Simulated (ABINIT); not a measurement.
# Run report: MgS, phonon bands calculation (part 3 of 4)

MgS (Fm-3m, 2 atoms in the cell); Kohn-Sham DFT of a periodic cell, PBE, PseudoDojo NC SR PBE v0.4.1 standard, no spin polarisation (ABINIT 10.8.3); cutoff 1088.46 eV, 4×4×4 k-mesh, fixed occupations. The structure derives from an entry of the Crystallography Open Database.

Geometry of the input (Å; fractional positions):
```
0.0000  2.6016  2.6016
2.6016  0.0000  2.6016
2.6016  2.6016  0.0000
S  0.5000  0.5000  0.5000
Mg 0.0000  0.0000  0.0000
```

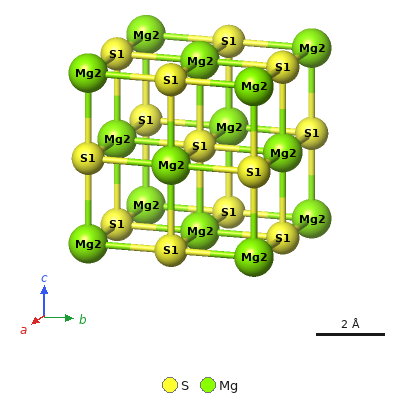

**Figure 1.** The input geometry (ball-and-stick view of the cell 4 times as large as that of the calculation, set on its symmetry axes, seen slightly off an axis; atoms are numbered from 1 in the order of the input). An atom can appear more than once, as a periodic image.

### The program's output, continued
```
 mkfilename : getddk/=0, take file _1WF from output of DATASET   2.

 Exchange-correlation functional for the present dataset will be:
  GGA: Perdew-Burke-Ernzerhof functional - ixc=11
  J.P.Perdew, K.Burke, M.Ernzerhof, PRL 77, 3865 (1996)

 Real(R)+Recip(G) space primitive vectors, cartesian coordinates (Bohr,Bohr^-1):
 R(1)=  0.0000000  4.9164060  4.9164060  G(1)= -0.1017003  0.1017003  0.1017003
 R(2)=  4.9164060  0.0000000  4.9164060  G(2)=  0.1017003 -0.1017003  0.1017003
 R(3)=  4.9164060  4.9164060  0.0000000  G(3)=  0.1017003  0.1017003 -0.1017003
 Unit cell volume ucvol=  2.3766937E+02 bohr^3
 Angles (23,13,12)=  6.00000000E+01  6.00000000E+01  6.00000000E+01 degrees
 setup1 : take into account q-point for computing boxcut.

 getcut: wavevector=  0.0000  0.0000  0.0000  ngfft=  40  40  40
         ecut(hartree)=     40.000   => boxcut(ratio)=   2.02070
--------------------------------------------------------------------------------

 ==>  initialize data related to q vector <==

 The list of irreducible perturbations for this q vector is:
    1)    idir= 1    ipert=   1
    2)    idir= 1    ipert=   2
    3)    idir= 1    ipert=   4

================================================================================

 The perturbation idir=   2  ipert=   1 is
 symmetric of a previously calculated perturbation.
 So, its SCF calculation is not needed.

 The perturbation idir=   3  ipert=   1 is
 symmetric of a previously calculated perturbation.
 So, its SCF calculation is not needed.

 The perturbation idir=   2  ipert=   2 is
 symmetric of a previously calculated perturbation.
 So, its SCF calculation is not needed.

 The perturbation idir=   3  ipert=   2 is
 symmetric of a previously calculated perturbation.
 So, its SCF calculation is not needed.

 The perturbation idir=   2  ipert=   4 is
 symmetric of a previously calculated perturbation.
 So, its SCF calculation is not needed.

 The perturbation idir=   3  ipert=   4 is
 symmetric of a previously calculated perturbation.
 So, its SCF calculation is not needed.

--------------------------------------------------------------------------------
 Perturbation wavevector (in red.coord.)   0.000000  0.000000  0.000000
 Perturbation : displacement of atom   1   along direction   1
 Found     4 symmetries that leave the perturbation invariant.
 symkpt : the number of k-points, thanks to the symmetries,
 is reduced to    40 .

--------------------------------------------------------------------------------

--------------------------------------------------------------------------------

 Initialisation of the first-order wave-functions :
  ireadwf=   0

--- !BeginCycle
iteration_state: {dtset: 3, }
solver: {iscf: 7, nstep: 80, nline: 4, wfoptalg: 0, }
tolerances: {tolvrs: 1.00E-08, }
...

     iter   2DEtotal(Ha)        deltaE(Ha) residm    vres2
-ETOT  1   2.0916818698634     -3.295E+02 2.507E+00 2.763E+03
 ETOT  2   1.4423269073015     -6.494E-01 4.179E-03 1.482E+02
 ETOT  3   1.4004582861023     -4.187E-02 2.555E-04 3.707E+00
 ETOT  4   1.3994937457418     -9.645E-04 6.229E-06 4.585E-02
 ETOT  5   1.3994869827944     -6.763E-06 3.602E-08 3.381E-04
 ETOT  6   1.3994869245315     -5.826E-08 1.918E-10 7.205E-06
 ETOT  7   1.3994869223639     -2.168E-09 3.724E-12 8.954E-08
 ETOT  8   1.3994869223509     -1.307E-11 2.428E-14 1.715E-09

 At SCF step    8       vres2   =  1.72E-09 < tolvrs=  1.00E-08 =>converged.
-open ddk wf file :runo_DS2_1WF7
-open ddk wf file :runo_DS2_1WF8
-open ddk wf file :runo_DS2_1WF9
================================================================================

 ----iterations are completed or convergence reached----

 Mean square residual over all n,k,spin=   89.086E-16; max=  24.278E-15

 2DEtotal=    0.1399486922E+01 Ha. Also 2DEtotal=    0.380819791903E+02 eV
    (2DErelax=   -3.3014636952E+02 Ha. 2DEnonrelax=    3.3154585644E+02 Ha)
    (  non-var. 2DEtotal :    1.3994924602E+00 Ha)

--------------------------------------------------------------------------------
 Perturbation wavevector (in red.coord.)   0.000000  0.000000  0.000000
 Perturbation : displacement of atom   2   along direction   1
 Found     4 symmetries that leave the perturbation invariant.
 symkpt : the number of k-points, thanks to the symmetries,
 is reduced to    40 .

--------------------------------------------------------------------------------

--------------------------------------------------------------------------------

 Initialisation of the first-order wave-functions :
  ireadwf=   0

--- !BeginCycle
iteration_state: {dtset: 3, }
solver: {iscf: 7, nstep: 80, nline: 4, wfoptalg: 0, }
tolerances: {tolvrs: 1.00E-08, }
...

     iter   2DEtotal(Ha)        deltaE(Ha) residm    vres2
-ETOT  1   3.4099981164818     -1.281E+04 1.677E+01 6.554E+02
 ETOT  2   1.7568224782499     -1.653E+00 9.226E-03 2.156E+01
 ETOT  3   1.7503921953376     -6.430E-03 3.391E-05 2.493E+00
 ETOT  4   1.7499547451389     -4.375E-04 1.104E-06 9.390E-02
 ETOT  5   1.7499384610182     -1.628E-05 1.014E-07 3.245E-03
 ETOT  6   1.7499380945392     -3.665E-07 4.023E-09 2.686E-04
 ETOT  7   1.7499380167810     -7.776E-08 2.821E-10 7.477E-07
 ETOT  8   1.7499380166792     -1.000E-10 1.099E-12 5.952E-09

 At SCF step    8       vres2   =  5.95E-09 < tolvrs=  1.00E-08 =>converged.
-open ddk wf file :runo_DS2_1WF7
-open ddk wf file :runo_DS2_1WF8
-open ddk wf file :runo_DS2_1WF9
================================================================================

 ----iterations are completed or convergence reached----

 Mean square residual over all n,k,spin=   15.967E-14; max=  10.993E-13

 2DEtotal=    0.1749938017E+01 Ha. Also 2DEtotal=    0.476182392784E+02 eV
    (2DErelax=   -1.2813251098E+04 Ha. 2DEnonrelax=    1.2815001036E+04 Ha)
    (  non-var. 2DEtotal :    1.7499559628E+00 Ha)

--------------------------------------------------------------------------------
 Perturbation wavevector (in red.coord.)   0.000000  0.000000  0.000000
 Perturbation : homogeneous electric field along direction   1
 The set of symmetries contains only one element for this perturbation.
 symkpt : not enough symmetry to change the number of k points.

--------------------------------------------------------------------------------

--------------------------------------------------------------------------------

 Initialisation of the first-order wave-functions :
  ireadwf=   0

--- !BeginCycle
iteration_state: {dtset: 3, }
solver: {iscf: 7, nstep: 80, nline: 4, wfoptalg: 0, }
tolerances: {tolvrs: 1.00E-08, }
...

     iter   2DEtotal(Ha)        deltaE(Ha) residm    vres2
-ETOT  1  -92.505952704801     -9.251E+01 2.587E+00 4.486E+04
 ETOT  2  -101.88253244780     -9.377E+00 7.870E-02 4.633E+03
 ETOT  3  -103.27094948557     -1.388E+00 7.728E-03 3.938E+01
 ETOT  4  -103.28168745658     -1.074E-02 8.003E-05 2.757E-01
 ETOT  5  -103.28172148912     -3.403E-05 1.718E-07 1.099E-02
 ETOT  6  -103.28172365676     -2.168E-06 1.000E-08 4.959E-05
 ETOT  7  -103.28172366878     -1.202E-08 4.812E-11 1.012E-06
 ETOT  8  -103.28172366899     -2.081E-10 7.058E-13 1.236E-08
 ETOT  9  -103.28172366899     -2.871E-12 1.623E-14 4.856E-10

 At SCF step    9       vres2   =  4.86E-10 < tolvrs=  1.00E-08 =>converged.
-open ddk wf file :runo_DS2_1WF7
-open ddk wf file :runo_DS2_1WF8
-open ddk wf file :runo_DS2_1WF9
================================================================================

 ----iterations are completed or convergence reached----

 Mean square residual over all n,k,spin=   22.795E-16; max=  16.231E-15

 2DEtotal=   -0.1032817237E+03 Ha. Also 2DEtotal=   -0.281043887491E+04 eV
    (  non-var. 2DEtotal :   -1.0328172516E+02 Ha)
================================================================================

 ---- first-order wavefunction calculations are completed ----

 ==> Compute Derivative Database <==
 The violation of the charge neutrality conditions
 by the effective charges is as follows :
    atom        electric field
 displacement     direction
       1               1       -0.006980        0.000000
       1               2       -0.000000        0.000000
       1               3       -0.000000        0.000000
       2               1       -0.000000        0.000000
       2               2       -0.006980        0.000000
       2               3        0.000000        0.000000
       3               1        0.000000        0.000000
       3               2        0.000000        0.000000
       3               3       -0.006980        0.000000

 Effective charge tensors after
 imposition of the charge neutrality (if requested by user),
 and eventual restriction to some part :
   atom    displacement
         1         1   -2.340255E+00    1.915629E-15   -1.335521E-15
         1         2    3.247896E-15   -2.340255E+00    1.336839E-15
         1         3   -3.247896E-15   -1.915629E-15   -2.340255E+00
         2         1    2.340255E+00   -1.915629E-15    1.335521E-15
         2         2   -3.247896E-15    2.340255E+00   -1.336839E-15
         2         3    3.247896E-15    1.915629E-15    2.340255E+00
 Now, the imaginary part of the dynamical matrix is zeroed

  Dynamical matrix, in cartesian coordinates,
   if specified in the inputs, asr has been imposed
     j1       j2             matrix element
  dir pert dir pert     real part    imaginary part

   1    1   1    1         0.0289292771         0.0000000000
   1    1   1    2        -0.0289292771         0.0000000000

   2    1   2    1         0.0289292771         0.0000000000
   2    1   2    2        -0.0289292771         0.0000000000

   3    1   3    1         0.0289292771         0.0000000000
   3    1   3    2        -0.0289292771         0.0000000000

   1    2   1    1        -0.0289294246         0.0000000000
   1    2   1    2         0.0289294246         0.0000000000

   2    2   2    1        -0.0289294246         0.0000000000
   2    2   2    2         0.0289294246         0.0000000000

   3    2   3    1        -0.0289294246         0.0000000000
   3    2   3    2         0.0289294246         0.0000000000

  Dielectric tensor, in cartesian coordinates,
     j1       j2             matrix element
  dir pert dir pert     real part    imaginary part

   1    4   1    4         5.4579440544        -0.0000000000

   2    4   2    4         5.4579440544        -0.0000000000

   3    4   3    4         5.4579440544        -0.0000000000

  Effective charges, in cartesian coordinates,
  (from electric field response)
   if specified in the inputs, charge neutrality has been imposed
     j1       j2             matrix element
  dir pert dir pert     real part    imaginary part

   1    1   1    4        -2.3402549330         0.0000000000
   1    2   1    4         2.3402549330         0.0000000000

   2    1   2    4        -2.3402549330         0.0000000000
   2    2   2    4         2.3402549330         0.0000000000

   3    1   3    4        -2.3402549330         0.0000000000
   3    2   3    4         2.3402549330         0.0000000000

  Effective charges, in cartesian coordinates,
  (from phonon response)
   if specified in the inputs, charge neutrality has been imposed
     j1       j2             matrix element
  dir pert dir pert     real part    imaginary part

   1    4   1    1        -2.3402554510         0.0000000000

   2    4   2    1        -2.3402554510         0.0000000000

   3    4   3    1        -2.3402554510         0.0000000000

   1    4   1    2         2.3402554510         0.0000000000

   2    4   2    2         2.3402554510         0.0000000000

   3    4   3    2         2.3402554510         0.0000000000

  Phonon wavevector (reduced coordinates) :  0.00000  0.00000  0.00000
 Phonon energies in Hartree :
   0.000000E+00  0.000000E+00  0.000000E+00  1.071389E-03  1.071389E-03
   1.071389E-03
 Phonon frequencies in cm-1    :
   0.000000E+00  0.000000E+00  0.000000E+00  2.351426E+02  2.351426E+02
   2.351426E+02

  Phonon at Gamma, with non-analyticity in the
  direction (cartesian coordinates)  1.00000  0.00000  0.00000
 Phonon energies in Hartree :
   0.000000E+00  0.000000E+00  0.000000E+00  1.071389E-03  1.071389E-03
   1.803622E-03
 Phonon frequencies in cm-1    :
   0.000000E+00  0.000000E+00  0.000000E+00  2.351426E+02  2.351426E+02
   3.958493E+02

  Phonon at Gamma, with non-analyticity in the
  direction (cartesian coordinates)  0.00000  1.00000  0.00000
 Phonon energies in Hartree :
   0.000000E+00  0.000000E+00  0.000000E+00  1.071389E-03  1.071389E-03
   1.803622E-03
 Phonon frequencies in cm-1    :
   0.000000E+00  0.000000E+00  0.000000E+00  2.351426E+02  2.351426E+02
   3.958493E+02

  Phonon at Gamma, with non-analyticity in the
  direction (cartesian coordinates)  0.00000  0.00000  1.00000
 Phonon energies in Hartree :
   0.000000E+00  0.000000E+00  0.000000E+00  1.071389E-03  1.071389E-03
   1.803622E-03
 Phonon frequencies in cm-1    :
   0.000000E+00  0.000000E+00  0.000000E+00  2.351426E+02  2.351426E+02
   3.958493E+02

================================================================================
== DATASET  4 ==================================================================

--- !DatasetInfo
iteration_state: {dtset: 4, }
dimensions: {natom: 2, nkpt: 256, mband: 8, nsppol: 1, nspinor: 1, nspden: 1, mpw: 2883, }
cutoff_energies: {ecut:  40.0, pawecutdg:  -1.0, }
electrons: {nelect:   1.60000000E+01, charge:   0.00000000E+00, occopt:   1.00000000E+00, tsmear:   1.00000000E-02, }
meta: {optdriver: 1, rfphon: 1, }
...

 mkfilename : getwfk/=0, take file _WFK from output of DATASET   1.

 Exchange-correlation functional for the present dataset will be:
  GGA: Perdew-Burke-Ernzerhof functional - ixc=11
  J.P.Perdew, K.Burke, M.Ernzerhof, PRL 77, 3865 (1996)

 Real(R)+Recip(G) space primitive vectors, cartesian coordinates (Bohr,Bohr^-1):
 R(1)=  0.0000000  4.9164060  4.9164060  G(1)= -0.1017003  0.1017003  0.1017003
 R(2)=  4.9164060  0.0000000  4.9164060  G(2)=  0.1017003 -0.1017003  0.1017003
 R(3)=  4.9164060  4.9164060  0.0000000  G(3)=  0.1017003  0.1017003 -0.1017003
 Unit cell volume ucvol=  2.3766937E+02 bohr^3
 Angles (23,13,12)=  6.00000000E+01  6.00000000E+01  6.00000000E+01 degrees
 setup1 : take into account q-point for computing boxcut.

 getcut: wavevector=  0.5000  0.0000  0.0000  ngfft=  40  40  40
         ecut(hartree)=     40.000   => boxcut(ratio)=   1.97051

--- Pseudopotential description ------------------------------------------------
- pspini: atom type   1  psp file is ./S.upf
  16.00000   6.00000  171031                  znucl, zion, pspdat
12 -101130 2 -1 1146                          pspcod,pspxc,lmax,lloc,mmax
     nproj     2     2     2

- pspini: atom type   2  psp file is ./Mg.upf
  12.00000  10.00000  171031                  znucl, zion, pspdat
12 -101130 1 -1 1510                          pspcod,pspxc,lmax,lloc,mmax
     nproj     2     2     0

--------------------------------------------------------------------------------

 ==>  initialize data related to q vector <==

 The list of irreducible perturbations for this q vector is:
    1)    idir= 1    ipert=   1
    2)    idir= 2    ipert=   1
    3)    idir= 1    ipert=   2
    4)    idir= 2    ipert=   2
```

Run time: the ABINIT run behind this took 4.2 min of wall time on 4 MPI ranks of Arm Neoverse V1. The host was shared with other jobs.
